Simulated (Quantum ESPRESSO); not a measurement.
**Single-point calculation, with input and output: Ta2N (part 2 of 2)**

The same run, continued: Ta2N (P-3m1, 3 atoms in the cell); Kohn-Sham DFT of a periodic cell, r2SCAN, SG15 PBE 1.2, no spin polarisation (Quantum ESPRESSO 7.5); cutoff 1197.3 eV, 4×4×2 k-mesh, fermi-dirac of 0.05 eV. The structure derives from a Materials Project entry. The volume is scaled by 1.04.

Geometry of the input (Å; fractional positions):
```
3.1538  0.0000  0.0000
-1.5769  2.7313  0.0000
0.0000  0.0000  4.9339
Ta 0.3333  0.6667  0.2547
Ta 0.6667  0.3333  0.7453
N  0.0000  0.0000  0.0000
```

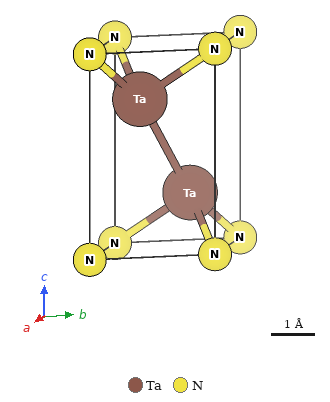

Figure 1. The structure (ball-and-stick view of the cell of the calculation, seen slightly off an axis).

## The program's output, continued
```
   -42.8238 -42.8021  -9.4274  -9.2608  -9.1970  -9.0716  -8.9458  -8.8650
     7.8827   7.9672   7.9720   7.9767   7.9795   7.9796   7.9860   7.9880
     7.9941   7.9970   7.9989   8.0119   8.0123   8.0185  10.3379  19.3565
    21.2400  21.4249  23.3832  24.9957  26.2312  29.4162  29.5241  31.2468
    31.3913  31.6667  31.6838  31.7589  33.2738  36.3743  36.7412  38.1863

          k = 0.0000-0.5774-0.3196 (  3992 PWs)   bands (ev):

   -42.8141 -42.8118  -9.4877  -9.4483  -8.9696  -8.9689  -8.9458  -8.9389
     7.8933   7.9639   7.9720   7.9738   7.9791   7.9820   7.9917   7.9929
     7.9929   7.9951   8.0006   8.0025   8.0079   8.0154  10.3016  19.3580
    21.1135  21.6718  24.5939  25.4127  25.5949  27.4748  28.3383  30.7855
    31.0705  31.3990  31.7837  34.1396  34.2263  35.2263  36.6582  38.9728

          k = 0.2500 0.1443 0.0000 (  3979 PWs)   bands (ev):

   -42.8526 -42.8035  -9.4128  -9.1652  -9.0441  -8.9954  -8.8307  -8.8144
     7.8940   7.9696   7.9731   7.9739   7.9786   7.9794   7.9845   7.9875
     7.9900   7.9957   7.9968   8.0027   8.0028   8.0164  10.0259  19.9015
    20.6167  21.6766  23.9643  24.9871  26.0810  27.8453  28.7129  29.0722
    29.5475  30.7529  31.6666  32.0308  33.3280  35.9509  37.8344  39.7854

          k = 0.2500 0.1443-0.3196 (  3998 PWs)   bands (ev):

   -42.8306 -42.8256  -9.3097  -9.2465  -8.9544  -8.9320  -8.9208  -8.9064
     7.8943   7.9614   7.9639   7.9712   7.9755   7.9780   7.9915   7.9941
     7.9990   7.9991   8.0010   8.0044   8.0069   8.0081  10.0514  19.9479
    20.7109  21.6915  24.1281  25.2308  25.7960  27.8567  28.4266  29.3265
    29.4905  30.3067  30.7930  32.7167  33.1372  34.0456  39.3104  41.2545

          k = 0.2500 0.4330 0.0000 (  4001 PWs)   bands (ev):

   -42.8239 -42.8020  -9.3360  -9.2321  -9.2020  -9.0855  -8.9801  -8.9401
     7.8898   7.9682   7.9690   7.9745   7.9751   7.9840   7.9857   7.9903
     7.9973   7.9975   7.9989   8.0068   8.0117   8.0129  10.3349  19.8738
    21.0213  21.3851  24.3145  24.6660  25.2273  28.6308  29.7906  30.3233
    30.3627  31.1477  32.1717  33.3170  33.8708  37.1412  37.2967  39.2712

          k = 0.2500 0.4330-0.3196 (  4020 PWs)   bands (ev):

   -42.8141 -42.8118  -9.4008  -9.3659  -9.1168  -9.1113  -8.8905  -8.8830
     7.8999   7.9694   7.9725   7.9748   7.9822   7.9850   7.9864   7.9877
     7.9917   7.9929   7.9944   8.0002   8.0059   8.0151  10.3387  20.0288
    20.6010  21.2623  25.0906  25.4758  25.6753  27.5977  27.9009  29.7500
    31.1661  31.8319  32.0485  32.5254  35.3994  35.4734  37.1551  38.2037

          k = 0.2500-0.4330 0.0000 (  4001 PWs)   bands (ev):

   -42.8239 -42.8020  -9.3360  -9.2321  -9.2020  -9.0855  -8.9801  -8.9401
     7.8898   7.9682   7.9690   7.9745   7.9751   7.9840   7.9857   7.9903
     7.9973   7.9975   7.9989   8.0068   8.0117   8.0129  10.3349  19.8738
    21.0213  21.3851  24.3145  24.6660  25.2273  28.6308  29.7906  30.3233
    30.3627  31.1477  32.1717  33.3170  33.8708  37.1412  37.2967  39.2712

          k = 0.2500-0.4330-0.3196 (  4020 PWs)   bands (ev):

   -42.8141 -42.8118  -9.4008  -9.3659  -9.1168  -9.1113  -8.8905  -8.8830
     7.8999   7.9694   7.9725   7.9748   7.9822   7.9850   7.9864   7.9877
     7.9917   7.9929   7.9944   8.0002   8.0059   8.0151  10.3387  20.0288
    20.6010  21.2623  25.0906  25.4758  25.6753  27.5977  27.9009  29.7500
    31.1661  31.8319  32.0485  32.5254  35.3994  35.4734  37.1551  38.2037

          k = 0.2500-0.1443 0.0000 (  3979 PWs)   bands (ev):

   -42.8526 -42.8035  -9.4128  -9.1652  -9.0441  -8.9954  -8.8307  -8.8144
     7.8940   7.9696   7.9731   7.9739   7.9786   7.9794   7.9845   7.9875
     7.9900   7.9957   7.9968   8.0027   8.0028   8.0164  10.0259  19.9015
    20.6167  21.6766  23.9643  24.9871  26.0810  27.8453  28.7129  29.0722
    29.5475  30.7529  31.6666  32.0308  33.3280  35.9509  37.8344  39.7854

          k = 0.2500-0.1443-0.3196 (  3998 PWs)   bands (ev):

   -42.8306 -42.8256  -9.3097  -9.2465  -8.9544  -8.9320  -8.9208  -8.9064
     7.8943   7.9614   7.9639   7.9712   7.9755   7.9780   7.9915   7.9941
     7.9990   7.9991   8.0010   8.0044   8.0069   8.0081  10.0514  19.9479
    20.7109  21.6915  24.1281  25.2308  25.7960  27.8567  28.4266  29.3265
    29.4905  30.3067  30.7930  32.7167  33.1372  34.0456  39.3104  41.2545

          k =-0.5000-0.2887 0.0000 (  3992 PWs)   bands (ev):

   -42.8238 -42.8021  -9.4274  -9.2608  -9.1970  -9.0716  -8.9458  -8.8650
     7.8827   7.9672   7.9720   7.9767   7.9795   7.9796   7.9860   7.9880
     7.9941   7.9970   7.9989   8.0119   8.0123   8.0185  10.3379  19.3565
    21.2400  21.4249  23.3832  24.9957  26.2312  29.4162  29.5241  31.2468
    31.3913  31.6667  31.6838  31.7589  33.2738  36.3743  36.7412  38.1863

          k =-0.5000-0.2887-0.3196 (  3992 PWs)   bands (ev):

   -42.8141 -42.8118  -9.4877  -9.4483  -8.9696  -8.9689  -8.9458  -8.9389
     7.8933   7.9639   7.9720   7.9738   7.9791   7.9820   7.9917   7.9929
     7.9929   7.9951   8.0006   8.0025   8.0079   8.0154  10.3016  19.3580
    21.1135  21.6718  24.5939  25.4127  25.5949  27.4748  28.3383  30.7855
    31.0705  31.3990  31.7837  34.1396  34.2263  35.2263  36.6582  38.9728

          k =-0.5000 0.0000 0.0000 (  4001 PWs)   bands (ev):

   -42.8239 -42.8020  -9.3360  -9.2321  -9.2020  -9.0855  -8.9801  -8.9401
     7.8898   7.9682   7.9690   7.9745   7.9751   7.9840   7.9857   7.9903
     7.9973   7.9975   7.9989   8.0068   8.0117   8.0129  10.3349  19.8738
    21.0213  21.3851  24.3145  24.6660  25.2273  28.6308  29.7906  30.3233
    30.3627  31.1477  32.1717  33.3170  33.8708  37.1412  37.2967  39.2712

          k =-0.5000 0.0000-0.3196 (  4020 PWs)   bands (ev):

   -42.8141 -42.8118  -9.4008  -9.3659  -9.1168  -9.1113  -8.8905  -8.8830
     7.8999   7.9694   7.9725   7.9748   7.9822   7.9850   7.9864   7.9877
     7.9917   7.9929   7.9944   8.0002   8.0059   8.0151  10.3387  20.0288
    20.6010  21.2623  25.0906  25.4758  25.6753  27.5977  27.9009  29.7500
    31.1661  31.8319  32.0485  32.5254  35.3994  35.4734  37.1551  38.2037

          k =-0.5000-0.8660 0.0000 (  3992 PWs)   bands (ev):

   -42.8238 -42.8021  -9.4274  -9.2608  -9.1970  -9.0716  -8.9458  -8.8650
     7.8827   7.9672   7.9720   7.9767   7.9795   7.9796   7.9860   7.9880
     7.9941   7.9970   7.9989   8.0119   8.0123   8.0185  10.3379  19.3565
    21.2400  21.4249  23.3832  24.9957  26.2312  29.4162  29.5241  31.2468
    31.3913  31.6667  31.6838  31.7589  33.2738  36.3743  36.7412  38.1863

          k =-0.5000-0.8660-0.3196 (  3992 PWs)   bands (ev):

   -42.8141 -42.8118  -9.4877  -9.4483  -8.9696  -8.9689  -8.9458  -8.9389
     7.8933   7.9639   7.9720   7.9738   7.9791   7.9820   7.9917   7.9929
     7.9929   7.9951   8.0006   8.0025   8.0079   8.0154  10.3016  19.3580
    21.1135  21.6718  24.5939  25.4127  25.5949  27.4748  28.3383  30.7855
    31.0705  31.3990  31.7837  34.1396  34.2263  35.2263  36.6582  38.9728

     the Fermi energy is    27.8175 ev

!    total energy              =   -1010.86380638 Ry
     estimated scf accuracy    <          4.6E-09 Ry
     smearing contrib. (-TS)   =      -0.00254276 Ry
     internal energy E=F+TS    =   -1010.86126363 Ry

     The total energy is F=E-TS. E is the sum of the following terms:
     one-electron contribution =    -287.22454251 Ry
     hartree contribution      =     211.40856864 Ry
     xc contribution           =     -83.88278480 Ry
     ewald contribution        =    -851.16250495 Ry

     convergence has been achieved in  14 iterations

     Forces acting on atoms (cartesian axes, Ry/au):

     atom    1 type  1   force =    -0.00000647   -0.00000444   -0.02426073
     atom    2 type  1   force =     0.00000554    0.00000321    0.02425006
     atom    3 type  2   force =     0.00000094    0.00000123    0.00001066

     Total force =     0.034302     Total SCF correction =     0.000433

     Computing stress (Cartesian axis) and pressure

          total   stress  (Ry/bohr**3)                   (kbar)     P=     -225.27
  -0.00167678  -0.00000000  -0.00000001         -246.66       -0.00       -0.00
  -0.00000000  -0.00167678  -0.00000001           -0.00     -246.66       -0.00
  -0.00000001  -0.00000001  -0.00124048           -0.00       -0.00     -182.48

=------------------------------------------------------------------------------=
   JOB DONE.
=------------------------------------------------------------------------------=
```

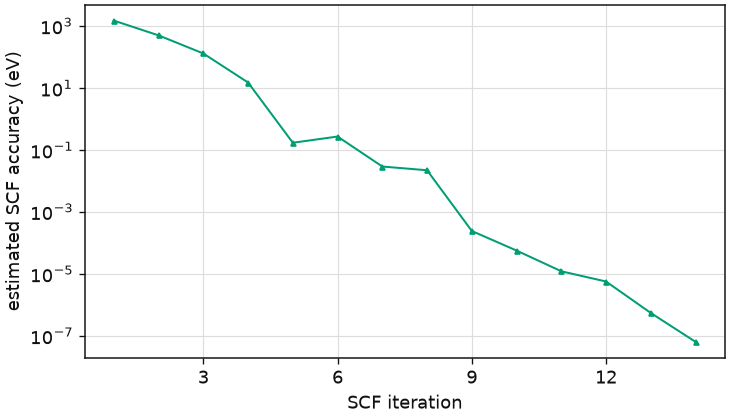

Figure 2. Convergence of the self-consistent field: estimated SCF accuracy against the iteration. The field takes 14 iterations in all.

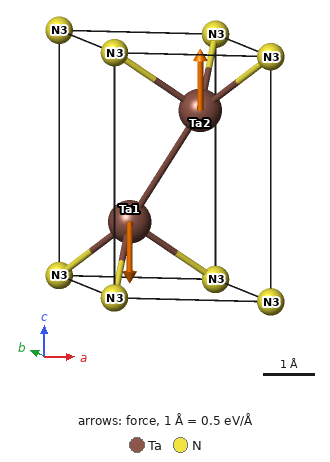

Figure 3. Forces on the atoms as orange arrows (ball-and-stick view of the cell of the calculation, seen slightly off an axis; atoms are numbered from 1 in the order of the input). The largest act on Ta1, Ta2 (0.62 eV/Å). 

## Results in brief

```tsv
quantity	value
outcome	converged
space group (tolerance 0.01 Å)	P-3m1 (164)
electrons treated	59
free energy	−13753.5027 eV
Fermi energy	27.817 eV
gap on the k-point mesh	none (metallic)
pressure	−22.53 GPa
largest force (length of the vector)	0.624 eV/Å
hardware	2 threads of Intel Xeon @ 2.90GHz (Ice Lake), 128 GiB of memory available, shared host
wall time	91 s (CPU time 2.9 min)
peak memory	0.24 GiB
```

Further notes kept with the run: potentials made for another functional. Points of doubt noted for this run: coarse mesh; potentials made for another functional. Spin–orbit coupling is left out, which matters for Ta. The cell holds an odd number of electrons but the run has no spin polarisation. The k-point mesh may be coarse for a cell of this size, so the results may not be converged.
